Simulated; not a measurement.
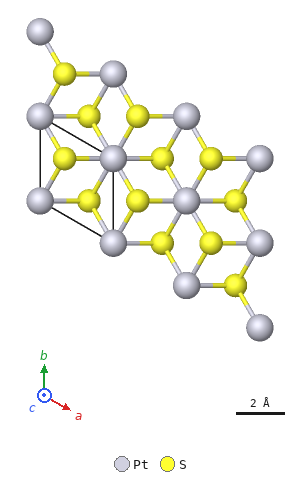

A crystal of PtS2 (P-3m1): the cell is strained along x alone, with the atoms kept at their fractional coordinates. x, y and z are the Cartesian axes of the input. The picture shows the reference cell. Style: ball-and-stick. Shown: the cell of the calculation, repeated 3 × 2 × 2 with one cell outlined, along the c axis.

All numbers below come from DFT PBE, scalar-relativistic, plane waves, PAW. Set-up: plane-wave cutoff 420 eV; k-point mesh 12 × 12 × 8; occupations gaussian; smearing width 0.05 eV; no spin polarisation. Energies (free energies at the smearing named) are counted from the cell as listed in its source, which wasn't relaxed.

```xyz
3
Lattice="3.5432 0.0000 0.0000 -1.7716 3.0685 0.0000 0.0000 0.0000 5.0388" Properties=species:S:1:pos:R:3 pbc="T T T"
Pt    0.0000    0.0000    0.0000
S     0.0000    2.0457    1.2597
S     1.7716    1.0228    3.7791
```

**Give the energy at each point (the strain: −0.1000, −0.0750, −0.0500, −0.0250, 0.0000, 0.0250, 0.0500, 0.0750, 0.0875, 0.1000).**

```tsv
strain	ΔE (meV/atom)
−0.1000	233.7
−0.0750	132.9
−0.0500	63.0
−0.0250	19.9
0.0000	0.0
0.0250	0.0
0.0500	16.8
0.0750	47.9
0.0875	68.0
0.1000	90.7
```

The lowest computed point lies at the strain 0.025 (0.0 meV/atom). The unrelaxed reference is under a pressure of 2.4 GPa, which tilts the curve. The distortion takes the space group from P-3m1 to C2/m. At the strain −0.10 the cell of the drawing goes a 3.543 → 3.189 Å, b 3.543 → 3.458 Å, γ 120.0° → 117.5°.

As a plot:

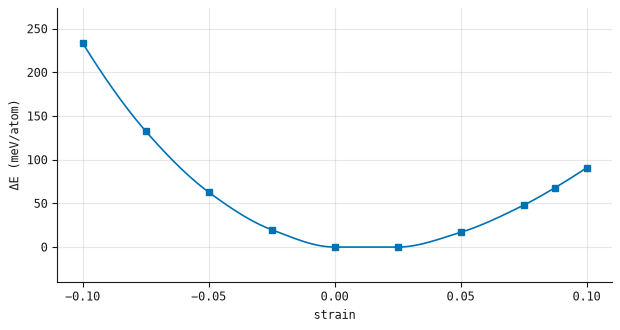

Limits of the set-up: without a dispersion correction the spacing of layers or molecules that only dispersion holds together is unreliable.

Run times: 10 of the runs behind this (PBE single point; inputs of 3 atoms) took 4.3 to 18 s of wall time each (median 13 s), on one thread of AMD EPYC 7R43 (Zen 3) or Intel Xeon 6975P-C (Granite Rapids). Launch command: `dft run input.yaml --threads 1 --pin off --max-ram 2560MiB --backend cpu --events-out ev --progress --plain --runs-dir out`. The hosts were shared, so the times are rough. The program was a development build.
